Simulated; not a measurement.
Input structure:

```cif
data_structure
_symmetry_space_group_name_H-M 'P 1'
_symmetry_Int_Tables_number 1
_cell_length_a 4.0233
_cell_length_b 4.0233
_cell_length_c 7.7835
_cell_angle_alpha 90.000
_cell_angle_beta 90.000
_cell_angle_gamma 90.000
_cell_volume 125.99
loop_
_atom_site_label
_atom_site_type_symbol
_atom_site_fract_x
_atom_site_fract_y
_atom_site_fract_z
_atom_site_occupancy
Gd1 Gd 0.00000 0.50000 0.64745 1
Gd2 Gd 0.54971 0.00000 0.35255 1
Ti1 Ti 0.00000 0.00000 0.00000 1
Ti2 Ti 0.50000 0.50000 0.00000 1
Si1 Si 0.00000 0.50000 0.23040 1
Si2 Si 0.50000 0.00000 0.76960 1
```

Say what kind of structure these coordinates give.

Answer. The stoichiometry is GdTiSi. The structure has Pm (No. 6) symmetry and a primitive monoclinic lattice. Atoms per cell: 6 (2 Gd, 2 Ti, 2 Si). Each Gd is bonded to five Si at 2.87 to 3.25 Å. Ti is linked to four Ti and four Si (2.84 Å to Ti, 2.69 Å to Si). Si bonds to five Gd and four Ti (2.87 to 3.25 Å to Gd, 2.69 Å to Ti). The bonds build a three-dimensional framework.

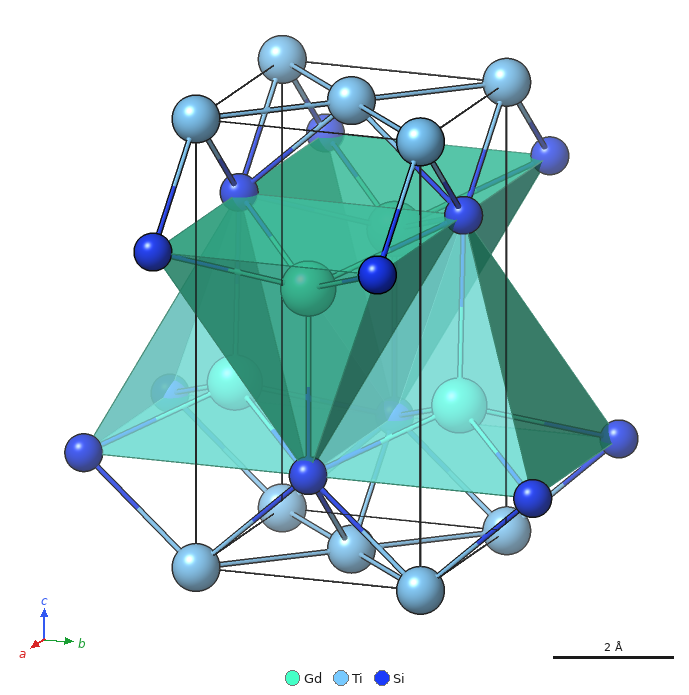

Polyhedral drawing of the structure, looking slightly off an axis. The frame is the conventional unit cell; atoms at its boundary are shown with their periodic copies. Some atoms of the next cells are drawn as well.

The structure was taken from a structure as deposited in the Crystallography Open Database. The cell was then strained or its atoms displaced on purpose. It went into a calculation with the program.

At this level of theory the cell isn't at rest (force components up to 1.2 eV/Å), so its distances can differ from those at equilibrium, the more so the softer the solid.

The r2SCAN single point behind this (6 atoms in its input) needed 1.8 min (wall time) on 4 threads of Arm Neoverse V2, with a peak memory of 1.4 GiB. The command was `dft run input.yaml --threads 4 --pin off --max-ram 8192MiB --backend cpu --events-out ev --progress --plain --runs-dir out`. The host was shared, so the time is rough. The program was a development build.
